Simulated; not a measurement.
# Gd2AlGe2: band-structure calculation (part 2 of 2)

Gd2AlGe2 (C2/c, 10 atoms in the cell); DFT r2SCAN, scalar-relativistic, plane waves, PAW, spin-polarised; cutoff 500 eV, 6×6×4 k-mesh, Gaussian smearing of 0.05 eV, collinear spins. The structure derives from an entry of the Crystallography Open Database.

Geometry of the input (Å; fractional positions):
```
5.1139  -2.8322  -0.0075
5.1139  2.8322  -0.0075
-2.0059  0.0000  7.4887
Gd 0.2258  0.4834  0.3523
Gd 0.5166  0.7742  0.1477
Gd 0.7742  0.5166  0.6477
Gd 0.4834  0.2258  0.8523
Al 0.8417  0.1583  0.2500
Al 0.1583  0.8417  0.7500
Ge 0.0082  0.2646  0.9982
Ge 0.7354  0.9918  0.5018
Ge 0.9918  0.7354  0.0018
Ge 0.2646  0.0082  0.4982
```

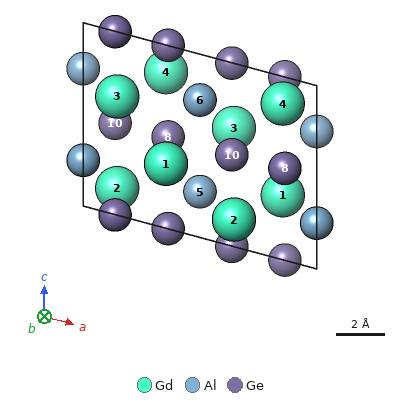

Figure 1. The structure as given in the input (spheres-only view of the cell 2 times as large as that of the calculation, set on its symmetry axes, along the b axis; atoms are numbered from 1 in the order of the input).

The program's output, continued:
```
--- Per-component energies (eV) ---
  E_band       = -483.854903
  E_kinetic    = 2113.457911
  E_local      = -17545.258312  (includes V_loc(G=0)·N_el)
  E_nonlocal   = 2831.417930
  E_hartree    = 7598.839037
  E_xc         = -1260.672025
  E_vxc        = -1476.855947  (∫ρ·V_xc dr)
  E_paw        = -34950.605268  (= ΣΔE_a)
  E_vpaw       = -1683.080512  (= ΣTr[D̂ρ^β])
  E_aug_tail   = 0.000064  (compensation charges beyond the density's cutoff)
  E_vtau       = 78.785435  (kinetic-family band-sum trace: ∫τ·v_τ [+ j·A + Jᵃ·Aᵃ] dr)
  E_ewald      = -14469.386403
  E_core_change = -3.105978  (= ΣΔE_core)
  E_smearing   = -0.002493  (= −TS)
  E_closure    = -0.000000  (closes the sum)
  Σ components = -55685.315537   (vs F -55685.315537, Δ=0.00e0)
--- Forces (eV/Å), atoms counted from 1 ---
  atom   1  Gd     0.00259402    -0.00134113    -0.00112328
  atom   2  Gd    -0.00259402    -0.00134113     0.00112328
  atom   3  Gd    -0.00259402     0.00134113     0.00112328
  atom   4  Gd     0.00259402     0.00134113    -0.00112328
  atom   5  Al     0.00000000     0.00078365    -0.00000000
  atom   6  Al     0.00000000    -0.00078365     0.00000000
  atom   7  Ge    -0.00127673    -0.00182706    -0.00058061
  atom   8  Ge     0.00127673    -0.00182706     0.00058061
  atom   9  Ge     0.00127673     0.00182706     0.00058061
  atom  10  Ge    -0.00127673     0.00182706    -0.00058061
  max |Σ_I F_I| component: 4.34e-19 eV/Å
--- Stress (GPa, compression-positive) ---
       -0.025141      -0.000000       0.005563
       -0.000000      -0.030833      -0.000000
        0.005564      -0.000000      -0.028579
  P = ⅓ Tr σ = -0.0282 GPa (-0.282 kbar)
--- Band table (eV; the first three rows and the last of 94) ---
  k-point 0 ↑: bands = ["-34.2903", "-34.2675", "-34.2601", "-34.2445", "-12.1829", "-12.1827", "-12.1647", "-12.1522", "-12.1107", "-12.0898", "-12.0841", "-12.0838", "-12.0494", "-12.0485", "-12.0462", "-12.0314", "-12.0303", "-12.0293", "-12.0187", "-12.0124", "-12.0099", "-12.0077", "-11.9919", "-11.9904", "-11.2350", "-11.2031", "-11.1489", "-11.1088", "-11.0693", "-11.0323", "-11.0145", "-11.0081", "-10.9630", "-10.9326", "-10.9223", "-10.8726", "1.1674", "2.6013", "4.9699", "5.3261", "5.8918", "6.9425", "7.2243", "7.2392", "7.2485", "7.2569", "7.2574", "7.2586", "7.2586", "7.2658", "7.2735", "7.2786", "7.2806", "7.2810", "7.2957", "7.2959", "7.2996", "7.3021", "7.3058", "7.3072", "7.3076", "7.3079", "7.3136", "7.3155", "7.3178", "7.3197", "7.3220", "7.3230", "7.3584", "7.7599", "8.2871", "9.4342", "9.4553", "9.6831", "9.7238", "10.1199", "10.7393", "11.0713", "11.2584", "11.3358", "11.4167", "11.6798", "14.0689", "14.2985", "14.6646", "14.8609", "15.2133", "15.4409", "15.6065", "15.7030", "15.8400", "15.8974", "15.9315", "16.8904", "17.0287", "17.2289", "17.3318", "17.5332", "17.6459", "17.8771", "17.8916", "18.0999", "18.3981", "19.0680", "19.1487", "19.2150", "19.2549", "19.2629", "19.8001", "20.1193", "20.3030", "20.3602", "20.6022", "21.7026", "22.4963", "22.9225", "22.9371", "23.7454", "24.1970", "24.2973", "24.9640", "25.0088", "25.0895", "25.6634", "26.1573", "26.1577", "26.1990", "26.4579", "26.7199"]
  k-point 1 ↑: bands = ["-34.2880", "-34.2737", "-34.2550", "-34.2457", "-12.1829", "-12.1828", "-12.1632", "-12.1544", "-12.1083", "-12.0942", "-12.0841", "-12.0838", "-12.0496", "-12.0470", "-12.0414", "-12.0321", "-12.0303", "-12.0292", "-12.0227", "-12.0139", "-12.0095", "-12.0059", "-11.9917", "-11.9905", "-11.2271", "-11.2010", "-11.1432", "-11.1143", "-11.0705", "-11.0171", "-11.0128", "-11.0100", "-10.9919", "-10.9258", "-10.9168", "-10.8805", "1.3298", "2.3145", "5.0228", "5.3052", "6.1440", "6.8915", "7.2343", "7.2418", "7.2502", "7.2505", "7.2572", "7.2575", "7.2599", "7.2734", "7.2765", "7.2769", "7.2857", "7.2859", "7.2931", "7.2960", "7.2979", "7.3009", "7.3015", "7.3041", "7.3083", "7.3104", "7.3145", "7.3177", "7.3177", "7.3205", "7.3256", "7.3344", "7.3465", "7.6669", "8.3497", "9.0381", "9.5368", "9.7680", "9.9747", "10.1915", "10.6310", "10.9006", "11.1285", "11.3522", "11.5263", "11.6342", "14.0380", "14.2854", "14.8208", "14.8980", "15.3178", "15.3629", "15.6037", "15.8415", "15.8748", "16.1791", "16.3367", "16.7067", "16.7215", "16.8963", "17.2851", "17.3227", "17.5891", "17.9924", "18.1143", "18.3551", "18.6009", "18.6945", "18.9211", "19.1895", "19.3395", "19.3705", "19.7142", "20.0288", "20.0569", "20.3394", "20.6062", "21.6152", "22.4711", "22.4945", "23.5014", "23.6885", "24.0151", "24.4947", "25.0270", "25.2153", "25.5129", "25.5615", "25.6977", "25.9442", "26.4257", "26.5508", "26.9473"]
  k-point 2 ↑: bands = ["-34.2820", "-34.2820", "-34.2493", "-34.2493", "-12.1830", "-12.1830", "-12.1591", "-12.1591", "-12.1020", "-12.1020", "-12.0839", "-12.0839", "-12.0486", "-12.0486", "-12.0327", "-12.0327", "-12.0299", "-12.0299", "-12.0229", "-12.0229", "-12.0060", "-12.0060", "-11.9911", "-11.9911", "-11.2112", "-11.2112", "-11.1232", "-11.1232", "-11.0555", "-11.0555", "-11.0095", "-11.0095", "-10.9618", "-10.9618", "-10.8946", "-10.8946", "1.7681", "1.7681", "5.1620", "5.1620", "6.6432", "6.6432", "7.2457", "7.2457", "7.2487", "7.2487", "7.2547", "7.2547", "7.2708", "7.2708", "7.2829", "7.2829", "7.2870", "7.2870", "7.2949", "7.2949", "7.2986", "7.2986", "7.3035", "7.3035", "7.3088", "7.3088", "7.3153", "7.3153", "7.3199", "7.3199", "7.3279", "7.3279", "7.4438", "7.4438", "8.6090", "8.6090", "9.8447", "9.8447", "9.8909", "9.8909", "10.8741", "10.8741", "11.2057", "11.2057", "11.4975", "11.4975", "14.4392", "14.4392", "14.7509", "14.7509", "15.1735", "15.1735", "15.7828", "15.7828", "16.0579", "16.0579", "16.4144", "16.4144", "17.0746", "17.0746", "17.4158", "17.4158", "17.6222", "17.6222", "18.3273", "18.3273", "18.4899", "18.4899", "19.0559", "19.0559", "19.4802", "19.4802", "19.6919", "19.6919", "20.0009", "20.0009", "21.2772", "21.2772", "22.2885", "22.2885", "23.1583", "23.1583", "24.2637", "24.2637", "25.3995", "25.3995", "25.7286", "25.7286", "26.0723", "26.0723", "27.0028", "27.0028", "27.1554"]
  k-point 46 ↓: bands = ["-30.5171", "-30.5171", "-30.5007", "-30.5007", "-12.1654", "-12.1654", "-12.1441", "-12.1441", "-12.1081", "-12.1081", "-12.0973", "-12.0973", "-12.0835", "-12.0835", "-12.0605", "-12.0605", "-12.0328", "-12.0328", "-12.0273", "-12.0273", "-12.0237", "-12.0237", "-12.0147", "-12.0147", "-8.5524", "-8.5524", "-8.5192", "-8.5192", "-8.4409", "-8.4409", "-8.2494", "-8.2494", "-8.2138", "-8.2138", "-8.1746", "-8.1746", "2.8483", "2.8483", "3.1756", "3.1756", "7.9652", "7.9652", "9.2151", "9.2151", "9.9856", "9.9856", "10.7849", "10.7849", "11.3485", "11.3485", "11.9904", "11.9904", "12.5909", "12.5909", "13.8818", "13.8818", "13.9640", "13.9640", "14.1492", "14.1492", "14.2940", "14.2940", "14.3265", "14.3265", "14.3649", "14.3649", "14.3735", "14.3735", "14.4205", "14.4205", "14.4477", "14.4477", "14.4513", "14.4513", "14.5048", "14.5048", "14.5122", "14.5122", "14.5453", "14.5453", "14.6214", "14.6214", "14.7941", "14.7941", "15.1205", "15.1205", "15.5897", "15.5897", "16.4284", "16.4284", "16.7963", "16.7963", "17.4035", "17.4035", "17.8139", "17.8139", "18.2082", "18.2082", "18.7490", "18.7490", "19.0619", "19.0619", "19.3577", "19.3577", "20.4755", "20.4755", "20.8721", "20.8721", "21.1290", "21.1290", "21.5804", "21.5804", "22.5860", "22.5860", "23.3154", "23.3154", "24.8228", "24.8228", "25.0609", "25.0609", "25.5044", "25.5044", "25.9110", "25.9110", "26.7158", "26.7158", "27.3943", "27.3943", "27.8233"]
--- Löwdin populations: 10 sites ---
  site symbol       q [e]    m [muB]
     0     Gd     17.6333     7.5236
     1     Gd     17.6333     7.5236
     2     Gd     17.6333     7.5236
     3     Gd     17.6333     7.5236
     4     Al      2.9792    -0.0309
     5     Al      2.9792    -0.0309
     6     Ge     14.3103    -0.1271
     7     Ge     14.3103    -0.1271
     8     Ge     14.3103    -0.1271
     9     Ge     14.3103    -0.1271
  spilling = 0.001996 (of n_electrons = 134.000000)
--- Occupation matrices: 4 shells (Löwdin-built; ε = 2.00e-2, provisional) ---
  Gd0 f_4F: site group C1 (1)
  Gd0 f_4F up     Tr n = 6.9938  λ = 0.999 0.999 0.999 0.999 0.999 0.999 0.999  [7× z3 0.14 A(1.00)]
  Gd0 f_4F dn     Tr n = 0.0576  λ = 0.004 0.005 0.006 0.008 0.010 0.012 0.013  [7× z3 0.14 A(1.00)]
  Gd1 f_4F: site group C1 (1)
  Gd1 f_4F up     Tr n = 6.9938  λ = 0.999 0.999 0.999 0.999 0.999 0.999 0.999  [7× z3 0.14 A(1.00)]
  Gd1 f_4F dn     Tr n = 0.0576  λ = 0.004 0.005 0.006 0.008 0.010 0.012 0.013  [7× z3 0.14 A(1.00)]
  Gd2 f_4F: site group C1 (1)
  Gd2 f_4F up     Tr n = 6.9938  λ = 0.999 0.999 0.999 0.999 0.999 0.999 0.999  [7× z3 0.14 A(1.00)]
  Gd2 f_4F dn     Tr n = 0.0576  λ = 0.004 0.005 0.006 0.008 0.010 0.012 0.013  [7× z3 0.14 A(1.00)]
  Gd3 f_4F: site group C1 (1)
  Gd3 f_4F up     Tr n = 6.9938  λ = 0.999 0.999 0.999 0.999 0.999 0.999 0.999  [7× z3 0.14 A(1.00)]
  Gd3 f_4F dn     Tr n = 0.0576  λ = 0.004 0.005 0.006 0.008 0.010 0.012 0.013  [7× z3 0.14 A(1.00)]
  Tr n, λ and their labels are of the run-group-symmetrised matrices; stabiliser: 4 of 8 elements of G0×{1,Θ} (closed), max defect 2.9e-15 at τ = 4.2e-3
```

File populations.tsv:
```
# site	symbol	l	j	q_up	q_dn
# orbitals = lowdin
# n_electrons = 134.000000
# spilling = 0.001996
# projection_atom_Gd: [Kr 4d10] 4f7 5s2 5p6 5d1 6s2
0	Gd	0_5S	-	0.977594	0.981392
0	Gd	0_6S	-	0.213815	0.166902
0	Gd	1_5P	-	2.989599	2.979386
0	Gd	2_5D	-	1.403618	0.869549
0	Gd	3_4F	-	6.993799	0.057605
1	Gd	0_5S	-	0.977594	0.981392
1	Gd	0_6S	-	0.213815	0.166902
1	Gd	1_5P	-	2.989599	2.979386
1	Gd	2_5D	-	1.403618	0.869549
1	Gd	3_4F	-	6.993799	0.057605
2	Gd	0_5S	-	0.977594	0.981392
2	Gd	0_6S	-	0.213815	0.166902
2	Gd	1_5P	-	2.989599	2.979386
2	Gd	2_5D	-	1.403618	0.869549
2	Gd	3_4F	-	6.993799	0.057605
3	Gd	0_5S	-	0.977594	0.981392
3	Gd	0_6S	-	0.213815	0.166902
3	Gd	1_5P	-	2.989599	2.979386
3	Gd	2_5D	-	1.403618	0.869549
3	Gd	3_4F	-	6.993799	0.057605
4	Al	0_3S	-	0.419932	0.463047
4	Al	1_3P	-	1.054221	1.042038
5	Al	0_3S	-	0.419932	0.463047
5	Al	1_3P	-	1.054221	1.042038
6	Ge	0_4S	-	0.644473	0.669490
6	Ge	1_4P	-	1.449236	1.551716
6	Ge	2_3D	-	4.997871	4.997467
7	Ge	0_4S	-	0.644473	0.669490
7	Ge	1_4P	-	1.449236	1.551716
7	Ge	2_3D	-	4.997871	4.997467
8	Ge	0_4S	-	0.644473	0.669490
8	Ge	1_4P	-	1.449236	1.551716
8	Ge	2_3D	-	4.997871	4.997467
9	Ge	0_4S	-	0.644473	0.669490
9	Ge	1_4P	-	1.449236	1.551716
9	Ge	2_3D	-	4.997871	4.997467
```

Summary:

| quantity | value |
| --- | --- |
| outcome | converged |
| space group (tolerance 0.01 Å) | C2/c (15) |
| electrons treated | 134 |
| free energy | −55685.3155 eV |
| Fermi energy | 12.603 eV |
| gap on the k-point mesh | none (metallic) |
| net moment of the cell | 29.56 μB |
| integrated absolute moment | 30.69 μB |
| pressure | −0.03 GPa |
| largest force (length of the vector) | 0.003 eV/Å |
| hardware | 4 threads of AMD EPYC (Zen 3), 64 GiB of memory available, shared host |
| wall time | 4.3 min (CPU time 17 min) |
| peak memory | 4.6 GiB |

Remarks:

The program warns: no lower state was ruled out.
